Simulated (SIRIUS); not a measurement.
## InTe: 7 runs along one coordinate

System: InTe (Fm-3m, 2 atoms in the cell).
Method: Kohn-Sham DFT of a periodic cell, PBEsol, dojo-sr-pbesol-0.4.1-standard, no spin polarisation (SIRIUS 7.10.0).

The 7 runs differ only in the geometry, by an even scaling of the cell at fixed fractional positions. The structure derives from an entry of the Crystallography Open Database.

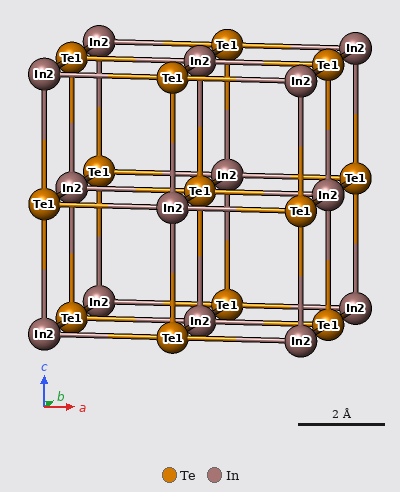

Figure 1. The structure of run 4 (ball-and-stick view of the cell 4 times as large as that of the calculation, set on its symmetry axes, seen slightly off an axis; atoms are numbered from 1 in the order of the input).

### Input of run 4
```
{
  "control": {
    "processing_unit": "cpu",
    "verbosity": 2,
    "num_bands_to_print": 23,
    "print_forces": true,
    "print_stress": true
  },
  "parameters": {
    "electronic_structure_method": "pseudopotential",
    "xc_functionals": ["XC_GGA_X_PBE_SOL", "XC_GGA_C_PBE_SOL"],
    "gk_cutoff": 9.0,
    "pw_cutoff": 18.0,
    "ngridk": [8, 8, 8],
    "shiftk": [0, 0, 0],
    "smearing": "fermi_dirac",
    "smearing_width": 0.0018374661,
    "num_bands": 23,
    "num_mag_dims": 0,
    "num_dft_iter": 100,
    "energy_tol": 1e-08,
    "density_tol": 1e-06
  },
  "iterative_solver": {
    "type": "davidson",
    "min_tolerance": 1e-09,
    "tolerance_scale": [0.1, 0.25]
  },
  "mixer": {
    "type": "anderson",
    "beta": 0.7,
    "max_history": 8
  },
  "settings": {
    "tol_ne": 1e-10,
    "pseudo_grid_cutoff": 6.5
  },
  "unit_cell": {
    "lattice_vectors": [
      [0.0, 0.707106781187, 0.707106781187],
      [0.707106781187, 0.0, 0.707106781187],
      [0.707106781187, 0.707106781187, 0.0]
    ],
    "lattice_vectors_scale": 8.231227049,
    "atom_coordinate_units": "lattice",
    "atom_types": ["Te", "In"],
    "atom_files": {
      "In": "In.json",
      "Te": "Te.json"
    },
    "atoms": {
      "Te": [
        [0.5, 0.5, 0.5]
      ],
      "In": [
        [0.0, 0.0, 0.0]
      ]
    }
  }
}
```

Command:
```bash
upf_to_json In.upf
upf_to_json Te.upf
OMP_NUM_THREADS=1 sirius.scf --input=sirius.json --output=out.json --task=0
```

Lattice vectors (Å) and fractional positions of run 4:
```
   0.000000    3.080000    3.080000
   3.080000    0.000000    3.080000
   3.080000    3.080000    0.000000
Te  0.500000  0.500000  0.500000
In  0.000000  0.000000  0.000000
```

Run 2 has the same physical settings and fractional positions; its lattice vectors (Å) are:
```
   0.000000    3.038373    3.038373
   3.038373    0.000000    3.038373
   3.038373    3.038373    0.000000
```

### Results, with one run withheld

```tsv
run	volume per atom (Å³)	free energy per atom, from the lowest run given (meV)	pressure (GPa)
1	27.465	20.67	3.76
2	28.049	?	?
3	28.634	2.67	1.25
4	29.218	0.00	0.21
5	29.802	0.90	−0.72
6	30.387	4.99	−1.54
7	30.971	11.91	−2.27
```

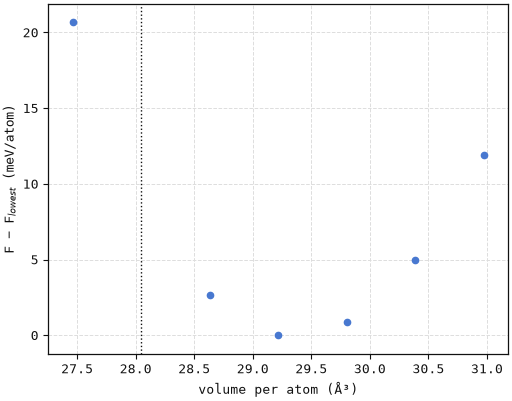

Figure 2. Free energy per atom of the runs given; the dotted line marks run 2.

Estimate the energy of run 2 from the others.

A cubic polynomial in V^(−2/3) (the Birch–Murnaghan form), fitted to the 6 runs given, misses them by under 0.01 meV per atom. With x = V^(−2/3) − 0.10504 Å⁻², it reads F = −0.096445 − 90.86 x + 8.9523e+05 x² + 4.1393e+06 x³ (meV per atom). At run 2 it gives 9.40 meV per atom, and the run itself gives 9.38. The slope of the fit gives a pressure −dF/dV of 2.44 GPa there, and the run prints 2.42 GPa. The fit has its minimum at 29.353 Å³ per atom, where V d²F/dV² gives 48 GPa: the bulk modulus at this level, since symmetry fixes the shape and the positions.

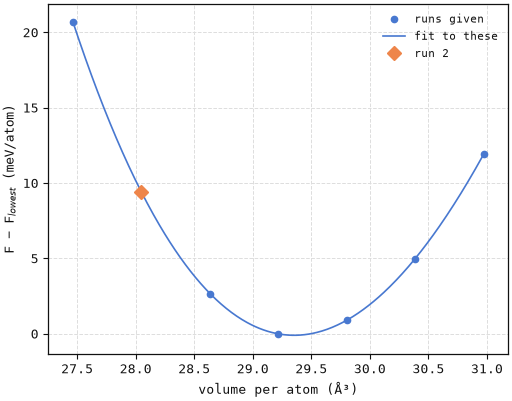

Figure 3. The fit and the withheld run.

### Some lines of the output (run 2)
```
[...]
[find] Free energy (E-TS)             :    -170.99717952 (Ha),    -341.99435904 (Ry)
[find] Efermi                         :       0.39750866
[find] Total energy                   :    -170.99679855 (Ha),    -341.99359710 (Ry)
[find] Free energy (E-TS)             :    -170.99718000 (Ha),    -341.99436000 (Ry)
[find] Efermi                         :       0.39751219
[find] Total energy                   :    -170.99679874 (Ha),    -341.99359748 (Ry)
[find] Free energy (E-TS)             :    -170.99718018 (Ha),    -341.99436036 (Ry)
[find] Efermi                         :       0.39751244
[find] Total energy                   :    -170.99679877 (Ha),    -341.99359755 (Ry)
[find] Free energy (E-TS)             :    -170.99718022 (Ha),    -341.99436044 (Ry)
[find] Efermi                         :       0.39751194
[find] Total energy                   :    -170.99679878 (Ha),    -341.99359756 (Ry)
[find] Free energy (E-TS)             :    -170.99718022 (Ha),    -341.99436045 (Ry)
[find] Efermi                         :       0.39751208
```

Run times: 7 timed runs behind this (PBEsol single point; inputs of 2 atoms) took 63 to 70 s of wall time each (median 64 s), on one thread of Arm Neoverse V2. The hosts were shared with other jobs, which can slow a run.
